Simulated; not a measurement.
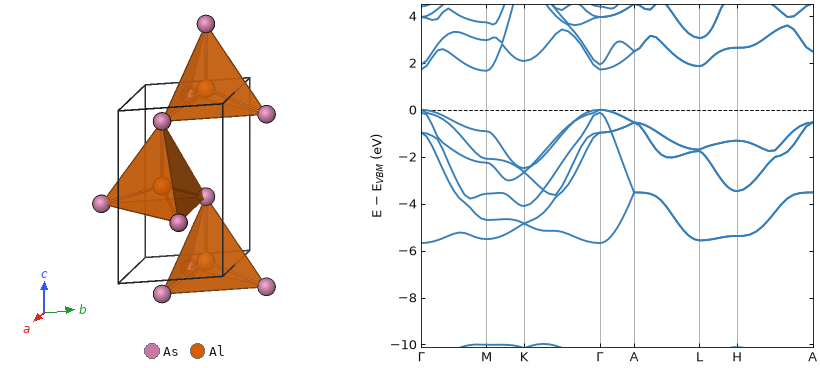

Band structure, beside the structure. Energies are counted from the top of the valence band. The path runs straight from each named point to the next.

Input of the run:

```yaml
crystal:
  lattice:
    - [4.002394052, 0.0, 0.0]
    - [-2.001197026, 3.466174925, 0.0]
    - [0.0, 0.0, 6.577805]
  atoms:
    - { symbol: As, position: [0.6666666667, 0.3333333333, 0.875317] }
    - { symbol: As, position: [0.3333333333, 0.6666666667, 0.375317] }
    - { symbol: Al, position: [0.6666666667, 0.3333333333, 0.500683] }
    - { symbol: Al, position: [0.3333333333, 0.6666666667, 0.000683] }
kpoints:
  mp_grid: { grid: [8, 8, 4] }
  band_path:
    path:
      - [0.0, 0.0, 0.0]
      - [0.5, 0.0, 0.0]
      - [0.3333333333, 0.3333333333, 0.0]
      - [0.0, 0.0, 0.0]
      - [0.0, 0.0, 0.5]
      - [0.5, 0.0, 0.5]
      - [0.3333333333, 0.3333333333, 0.5]
      - [0.0, 0.0, 0.5]
    npoints: 12
scf:
  occupations: { method: fermi_dirac, width: 0.05 }
hamiltonian:
  xc: pbesol
  pseudopotentials: { kind: all_electron, lapw: { basis_error: 0.002 } }
output:
  forces: true
  stress: true
  eigenvalues: true
```

System: wurtzite AlAs, space group P6_3mc, 4 atoms in the cell.

Method: PBEsol, all-electron LAPW, no spin polarisation, no spin-orbit coupling, 8×8×4 k mesh, Fermi-Dirac smearing of 0.05 eV.

> Is there a gap? Give its size, its kind and where the band edges lie.

A semiconductor. The gap along this path is 1.66 eV, from the valence-band top at Γ to the conduction-band bottom at M; the smallest direct gap, at Γ, is only slightly larger at 1.72 eV. At Γ the lowest conduction band lies only 0.06 eV higher.

> How much do the top valence band and the lowest conduction band disperse along the path?

The top valence band spans 2.5 eV and the lowest conduction band 1.9 eV.

> What are the direct gaps at K, A and Γ?

The direct gaps are 4.57 eV at K, 3.03 eV at A and 1.72 eV at Γ.

Spin-orbit coupling is left out, which matters for As. LDA, GGA and most meta-GGA functionals understate gaps. The usual form of AlAs is zincblende.

Timing: the PBEsol band structure behind this (4 atoms in its input) took 38 s of wall time on 2 threads of Arm Neoverse V1, with a peak memory of 0.38 GiB. Command: `dft run input.yaml --threads 2 --pin off --max-ram 6144MiB --backend cpu --events-out ev --progress --plain --runs-dir out`. The host was shared, so the time is rough. The program was a development build.
